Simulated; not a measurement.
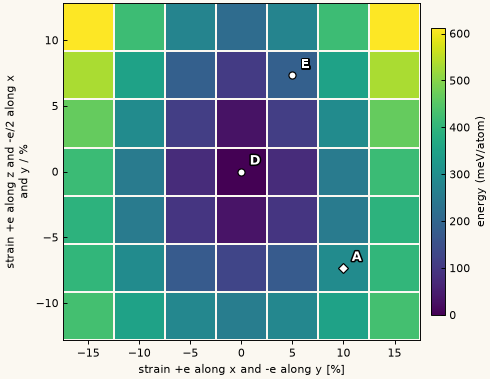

Mo (Im-3m, No. 229; 1 atom in the cell). 
- The energy is mapped over two homogeneous strains (x, y and z along the cube axes).
- First axis: strain +e along x and -e along y. Second axis: strain +e along z and -e/2 along x and y.
- Nothing is relaxed (symmetry fixes all fractional coordinates).
- The scan uses a 7 × 7 grid; 28 points were computed and 21 follow by symmetry.
- Points are written as (first, second).
- Energies are in meV/atom, from the lowest grid point.
- These are results of DFT PBE, scalar-relativistic, plane waves, PAW, not measurements. Settings: cutoff 420 eV, k-mesh 20×20×20, gaussian smearing 0.15 eV, no spin polarisation.

In the figure: one coloured cell a grid point, lettered points.

> What kind of point is each of A, D, E: minimum, saddle, maximum or slope?

A: on a slope; D: minimum; E: on a slope. (In these two coordinates alone; a stationary point may lie a little off the grid point.)

> Which space group has the cell at each letter?

A: Immm; D: Im-3m; E: Immm.

> Rank the lettered points by energy, lowest first.

D (0 meV/atom), E (186 meV/atom), A (291 meV/atom).

PAW datasets: the set soft_1.

The run behind this needed 9.3 min on one thread of Arm Neoverse N1. Command: `dft run input.yaml --threads 1 --pin off --max-ram 2048MiB --backend cpu --events-out ev --progress --plain --runs-dir out`. The host was shared with other jobs. The program was a development build.
